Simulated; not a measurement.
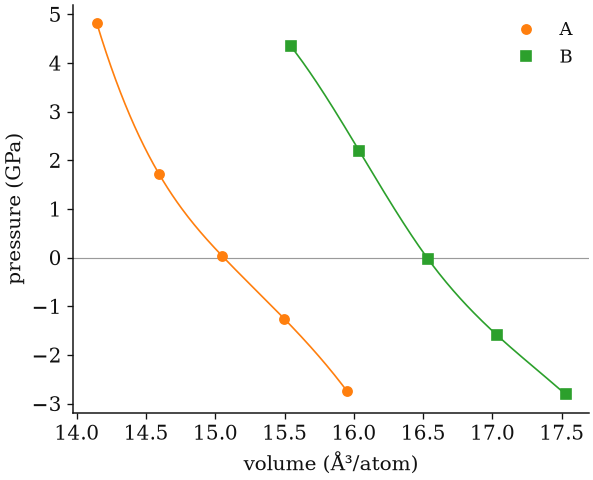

The figure shows the pressure against volume, with one curve for each functional, for MnS (space group Fm-3m). The labels are replaced by letters. In alphabetical order the cases are: PBE; PBEsol.

Calculation: third-order Birch-Murnaghan fit to density functional energies at scaled volumes of the given relaxed cell, shape and atoms relaxed at each volume (as far as symmetry leaves them free); energies count from the fitted minimum; plane waves with PAW datasets, Γ-centred k mesh. All runs: collinear spin.

- wave cutoff: 420 eV
- k mesh: 14×14×14
- occupations: Gaussian
- smearing width: 0.1 eV

Which letter stands for which functional?

Answer. A: PBEsol; B: PBE.

Note: another magnetic order may lie lower; pressure derivative unusual.

Cost: 10 of the runs behind this (inputs of 2 atoms) took 5.4 to 25 s of wall time each (median 14 s), on 1 to 2 threads of various AMD EPYC and Intel Xeon processors. The hosts were shared, and the program was a development build.
